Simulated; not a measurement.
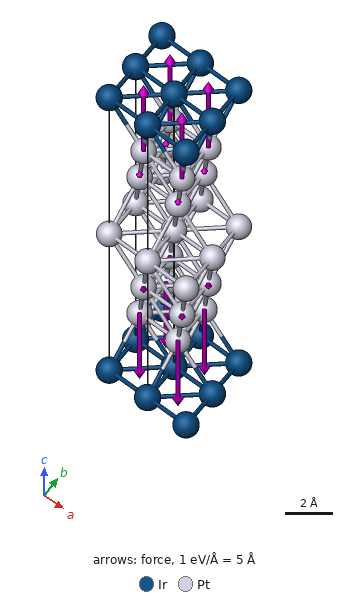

Starting geometry of solid IrPt5 (set up in P-3m1) with the computed forces as purple arrows. A ball-and-stick model of the cell of the calculation, repeated 2 × 2 × 1 with one cell outlined, seen from a free direction.

Case: superlattice of 1 and 5 planes along [1 1 1].

Level of theory: DFT PBE, scalar-relativistic, plane waves, PAW. Settings: plane-wave cutoff 420 eV; k-point mesh 12 × 12 × 4; occupations gaussian; smearing width 0.1 eV; no spin polarisation; cell and atoms relaxed; force threshold 0.01 eV/Å; at most 45 steps.

Q: Is this structure relaxed? If not, where do the atoms go?

A: It isn't relaxed: the largest force vector, on Pt atoms, is 0.66 eV/Å. The atoms end up moving mostly along the starting forces (cosine between the two patterns 0.91). The largest moves relative to the cell, 0.068 Å, are those of Pt atoms. Ir stays in place. The drawn cell changes at constant volume: a = b 2.796 → 2.800 Å (+0.2 %), c 13.696 → 13.655 Å (−0.3 %). Among the contacts that change: Ir–Pt 2.796 → 2.736 Å, Pt–Pt 2.796 → 2.823 Å, Pt–Pt 2.796 → 2.800 Å, Ir–Ir 2.796 → 2.800 Å. The space group stays P-3m1 (No. 164). After 3 accepted moves (5 points after the start) the energy has fallen by 8.4 meV per atom. Largest force component: 0.66 eV/Å at the start, 0.00034 eV/Å at the end. Pressure: −0.27 GPa at the start and −0.01 GPa at the end. The line search rejected the trial step at point 1 of the run, counted from 0. The SCF was repeated once at an unchanged geometry on a basis and grid sized afresh for the cell, which shifted the energy by less than 0.05 meV per atom at most.

Cost: the PBE cell relaxation behind this (6 atoms in its input) took 43 s on 2 threads of Intel Xeon 6975P-C (Granite Rapids), with a peak memory of 0.63 GiB. Command: `dft run input.yaml --threads 2 --pin off --max-ram 5120MiB --backend cpu --events-out ev --progress --plain --runs-dir out`. The host was shared with other jobs. The program was a development build.
